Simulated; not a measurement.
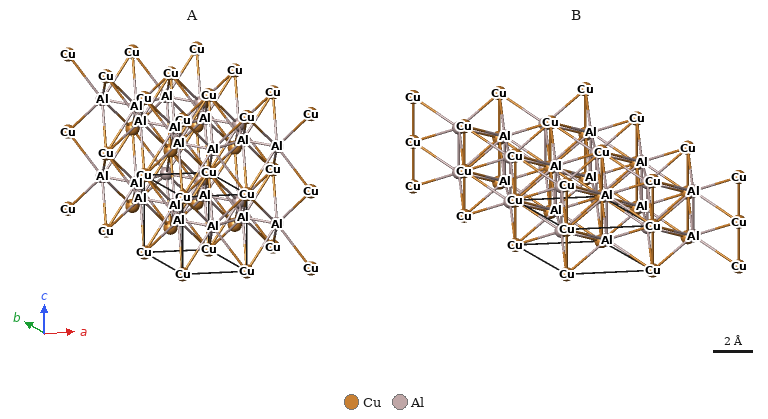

Two geometries of crystalline Al2Cu (a generated structure, set up in P6/mmm) (coarse preliminary run), drawn at one scale. One is the start of a relaxation, the other its converged end. A ball-and-stick model of the cell of the calculation, repeated 2 × 3 × 2 with one cell outlined, seen from a free direction.

The calculation used DFT PBEsol, scalar-relativistic, plane waves, PAW. Settings: plane-wave cutoff 420 eV; k-point mesh 6 × 6 × 4; occupations gaussian; smearing width 0.1 eV; no spin polarisation; cell and atoms relaxed; force threshold 0.05 eV/Å; at most 60 steps.

**Which one is relaxed?**

Structure B is the relaxed one. Case: Ag → Cu, B → Al on all its sites, cell and atoms relaxed. No atom moves by more than 0.005 Å relative to the cell. The drawn cell changes as follows: a = b 3.378 → 4.528 Å (+34.0 %), c 4.438 → 2.573 Å (−42.0 %); the volume changes by +4.2 %. Among the contacts that change: Cu–Cu 4.438 → 2.573 Å, Al–Al 4.438 → 2.573 Å, Al–Al 1.951 → 2.615 Å, Al–Cu 2.954 → 2.914 Å. The space group stays P6/mmm (No. 191). The energy falls by 7.563 eV per cell of the calculation in 16 accepted moves (20 points after the start). All forces vanish by symmetry, so only the cell relaxes. Pressure: 56.09 GPa at the start and 0.14 GPa at the end. The line search rejected the trial steps at points 10, 17 of the run, counted from 0. At 2 points the geometry stayed and the basis and grid were re-selected for the new cell (energy shift of 0.360 eV per cell of the calculation at most each time). Cost: 29 s on 1 thread of Arm Neoverse V1, with other jobs on the host, peak memory 0.25 GiB.
